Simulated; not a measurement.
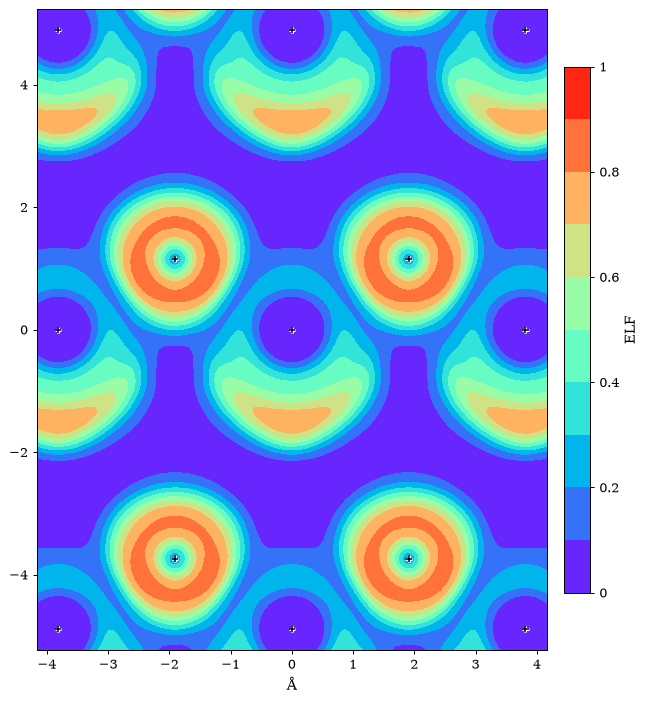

The ELF on a plane through atoms (crosses mark nuclei in the plane).

These are results of an electronic-structure code, Kohn-Sham DFT of a periodic cell, PBE, built-in PAW, not measurements.

Candidates:
A. Te₂Mo, a = 6.33 Å, b = 3.47 Å, c = 13.86 Å, α = 90.00°, β = 93.92°, γ = 90.00°. Space group P2₁/m; computed pressure about 2 GPa in this cell.
B. SnO, a = 3.81 Å, b = 3.81 Å, c = 4.89 Å, α = 90.00°, β = 90.00°, γ = 90.00°. Space group P4/nmm; a cell that goes back to a database of computed crystals (as listed there, or changed since), not necessarily the ambient phase; not relaxed (largest force 0.4 eV/Å); computed pressure about 3 GPa in this cell.

> Which candidate gave the map?

Candidate B: SnO on the (010) plane of the conventional cell, which holds Sn and O. Sn–O (2.23 Å): the ELF peaks at about 0.85 in the valence shell of O, 0.6 Å from its nucleus, and is about 0.20 at the midpoint: no localised pair shows between them.

Timing: of two timed runs behind this (PBE single point; inputs of 4 to 12 atoms), the shorter took 2 s of wall time and the longer 16 s, on 2 threads of Intel Xeon at 2.5 GHz (Skylake/Cascade Lake). The hosts were shared, and the program was a development build.
